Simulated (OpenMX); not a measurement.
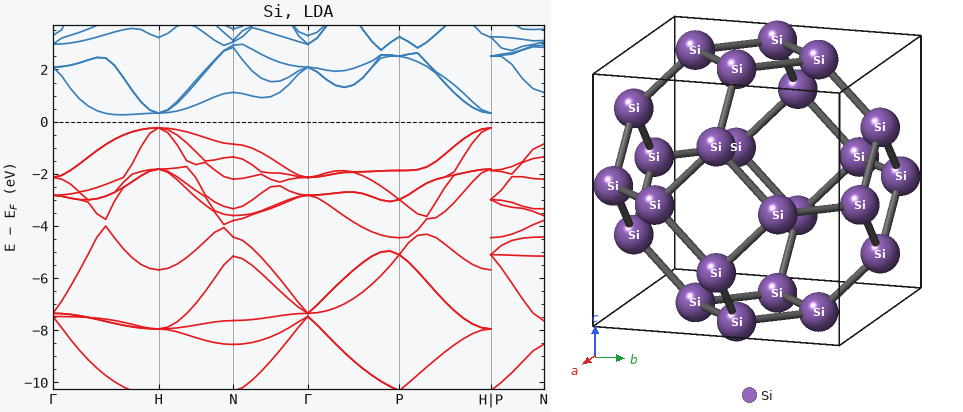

Band structure, beside the structure. Energies are counted from the Fermi level.

This input was run:

```
System.CurrrentDirectory             ./
System.Name                          Si
DATA.PATH                            ./DFT_DATA13
level.of.stdout                      1
level.of.fileout                     1
Species.Number                       1
<Definition.of.Atomic.Species
  Si  Si7.0-s2p1d1           Si_CA13
Definition.of.Atomic.Species>

Atoms.Number                         6
Atoms.SpeciesAndCoordinates.Unit     FRAC
<Atoms.SpeciesAndCoordinates
    1  Si    0.5000000000    0.7500000000    0.2500000000   2.000  2.000
    2  Si    0.2500000000    0.7500000000    0.5000000000   2.000  2.000
    3  Si    0.2500000000    0.5000000000    0.7500000000   2.000  2.000
    4  Si    0.5000000000    0.2500000000    0.7500000000   2.000  2.000
    5  Si    0.7500000000    0.5000000000    0.2500000000   2.000  2.000
    6  Si    0.7500000000    0.2500000000    0.5000000000   2.000  2.000
Atoms.SpeciesAndCoordinates>

Atoms.UnitVectors.Unit               Ang
<Atoms.UnitVectors
    -3.3360831900    3.3360831900    3.3360831900
     3.3360831900   -3.3360831900    3.3360831900
     3.3360831900    3.3360831900   -3.3360831900
Atoms.UnitVectors>

scf.XcType                           LDA
scf.SpinPolarization                 off
scf.ElectronicTemperature            580.226
scf.energycutoff                     300.0
scf.maxIter                          100
scf.EigenvalueSolver                 band
scf.Kgrid                            7 7 7
scf.Mixing.Type                      rmm-diisk
scf.Init.Mixing.Weight               0.05
scf.Min.Mixing.Weight                0.001
scf.Max.Mixing.Weight                0.3
scf.Mixing.History                   25
scf.Mixing.StartPulay                8
scf.criterion                        1.0e-8
scf.stress.tensor                    on
MD.Type                              nomd
Band.dispersion                      on
Band.Nkpath                          6
<Band.kpath
   13   0.000000  0.000000  0.000000    0.500000 -0.500000  0.500000  G H
    9   0.500000 -0.500000  0.500000    0.000000  0.000000  0.500000  H N
    9   0.000000  0.000000  0.500000    0.000000  0.000000  0.000000  N G
   11   0.000000  0.000000  0.000000    0.250000  0.250000  0.250000  G P
   11   0.250000  0.250000  0.250000    0.500000 -0.500000  0.500000  P H
    6   0.250000  0.250000  0.250000    0.000000  0.000000  0.500000  P N
Band.kpath>
```

System: Si, space group Im-3m (No. 229), 6 atoms in the primitive cell.

Computed with OpenMX 3.8.5: LDA, OpenMX 2013 LDA set, Si7.0-s2p1d1, grid cutoff 300 Ry, no spin polarisation, no spin-orbit coupling, 7×7×7 k mesh, Fermi-Dirac smearing of 0.05 eV.

Question: Is there a gap? Give its size, its kind and where the band edges lie.

Answer: A semiconductor. The gap along this path is 0.50 eV and indirect, from the valence-band top at H to the conduction-band bottom between Γ and H; the smallest direct gap is 0.56 eV, at H. At H the lowest conduction band lies only 0.07 eV higher.

Question: What are the direct gaps at N, Γ and H?

Answer: The direct gaps are 1.99 eV at N, 4.23 eV at Γ and 0.56 eV at H.

Question: How many bands meet at the valence-band top?

Answer: Three bands meet at the valence-band top at H: it is triply degenerate (spin aside).

Question: How much do the top valence band and the lowest conduction band disperse along the path?

Answer: The top valence band spans 1.9 eV and the lowest conduction band 2.2 eV.

The basis of atomic orbitals isn't converged, which shifts gaps and empty levels. LDA, GGA and most meta-GGA functionals understate gaps. This isn't the form of Si at room conditions, which is diamond.

Cost: the LDA band structure behind this (6 atoms in its input) needed 65 s (wall time) on one thread of Arm Neoverse V1. Launch command: `openmx Si.dat -nt 1 > Si.std`. The host was shared with other jobs.
